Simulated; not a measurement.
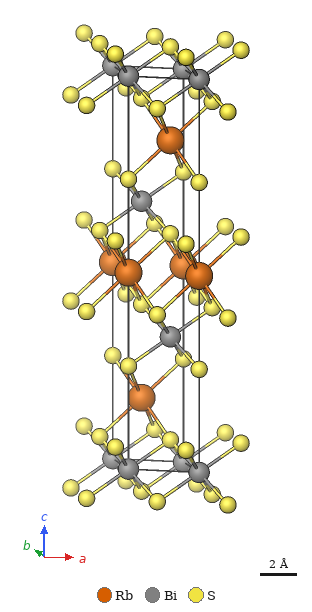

Reference structure: a symmetric starting cell of RbBiS2 (made from another compound by putting Rb in place of K). Style: ball-and-stick. Shown: the conventional cell (3 times the calculation's cell), slightly off an axis. Lengths and directions refer to the drawn axes.

Method: DFT PBEsol, scalar-relativistic, plane waves, PAW. Set-up: plane-wave cutoff 420 eV; k-point mesh 9 × 9 × 9; occupations gaussian; smearing width 0.02 eV; no spin polarisation.

Change: All lengths are scaled by −2.2 % (volume −6.5 %), the atoms keeping their fractional coordinates. No relaxation follows. The starting cell wasn't computed here and needn't be at equilibrium, so the pressure needn't be due to the change alone.

> What does the calculation give for the changed structure?

The pressure is 1.5 GPa (not all of it need come from the change, since the unchanged cell can be under pressure at this level too). The principal stresses (compression positive) are 2.4 GPa along c and 1.0 GPa across it. The largest forces, 0.31 eV/Å, act on 2 S atoms of the calculation's cell. Among the bonded contacts that change: Rb–S 3.243 → 3.170 Å, Bi–S 2.906 → 2.841 Å. The space group stays R-3m (No. 166).

The changed structure in the same view:

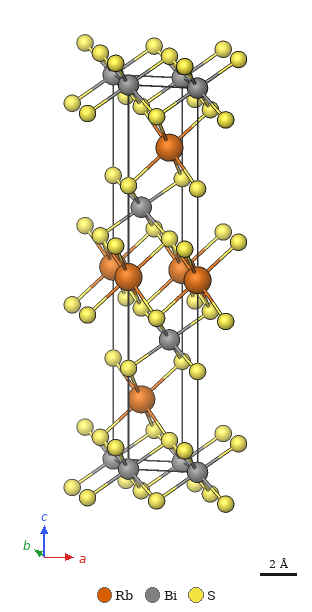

Run time: the PBEsol single point behind this (4 atoms in its input) took 38 s of wall time on one thread (processor not recorded). Launch command: `dft run input.yaml --threads 1 --pin off --max-ram 1331MiB --backend cpu --events-out ev --progress --plain --runs-dir out`. The program was a development build.
